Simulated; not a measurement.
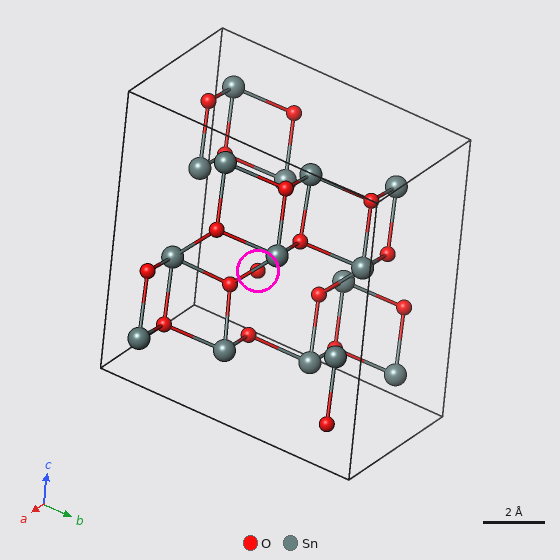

This ball-and-stick model is shown slightly off an axis. One supercell is framed, with atoms on its boundary repeated. The host is SnO, in a cell of 32 sites, and the cell is neutral. A ring marks the defect's site.

What imperfection does the supercell contain?

Oxygen on a tin site (an antisite). It has no bonds drawn to it.

The model was built from a structure listed in the Materials Project, repeated into a supercell with a point defect put in. Earlier steps of the study, as a rule a relaxation of our own, may have changed the cell and positions, so they can lie some per cent off the listed ones. It was set up as input for a calculation with the program.

Time and hardware: the PBE relaxation behind this was stopped at its time limit after 47 min of wall time on 4 threads of Arm Neoverse V1. Shared machine; development build.
